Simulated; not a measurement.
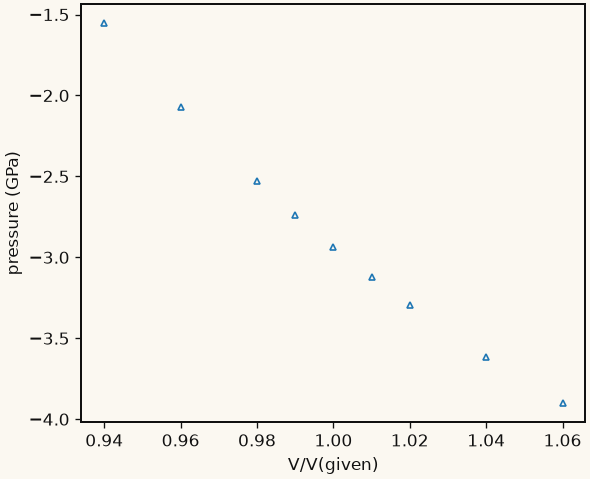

The picture above shows the pressure against V/V(given) for Li₃Hg, space group Fm-3m (No. 225).

The given structure:
```cif
data_structure
_symmetry_space_group_name_H-M 'P 1'
_symmetry_Int_Tables_number 1
_cell_length_a 4.6393
_cell_length_b 4.6393
_cell_length_c 4.6393
_cell_angle_alpha 60.000
_cell_angle_beta 60.000
_cell_angle_gamma 60.000
_cell_volume 70.61
loop_
_atom_site_label
_atom_site_type_symbol
_atom_site_fract_x
_atom_site_fract_y
_atom_site_fract_z
_atom_site_occupancy
Li1 Li 0.25000 0.25000 0.25000 1
Li2 Li 0.75000 0.75000 0.75000 1
Li3 Li 0.50000 0.50000 0.50000 1
Hg1 Hg 0.00000 0.00000 0.00000 1
```

Method: periodic Kohn-Sham DFT of a crystal at fixed atoms, scaled to the stated factor times the given cell; pressure positive in compression. Level: LDA, no spin-orbit coupling.

method frozen-core PAW; relativity scalar; k mesh 10×10×10; occupations Fermi–Dirac; smearing width 0.08 eV; wave cutoff 420 eV; PAW set soft_2.

V(given) is 17.65 Å³/atom.

### How does the pressure vary with V/V(given)?

It falls from −1.553 GPa at V/V(given) 0.94 to −3.900 GPa at 1.06.

Caveats: PAW files made with PBE; no spin-orbit coupling on heavy atoms; the volumes run don't bracket the minimum of the energy, so any equilibrium value is extrapolated.

Run times: 9 timed runs behind this (inputs of 4 atoms) took 2.5 to 19 s of wall time each (median 2.8 s), on one thread of Intel Xeon 6975P-C (Granite Rapids). Launch command: `dft run input.yaml --threads 1 --pin off --max-ram 4096MiB --backend cpu --events-out ev --progress --plain --runs-dir out`. The hosts were shared with other jobs. The program was a development build.
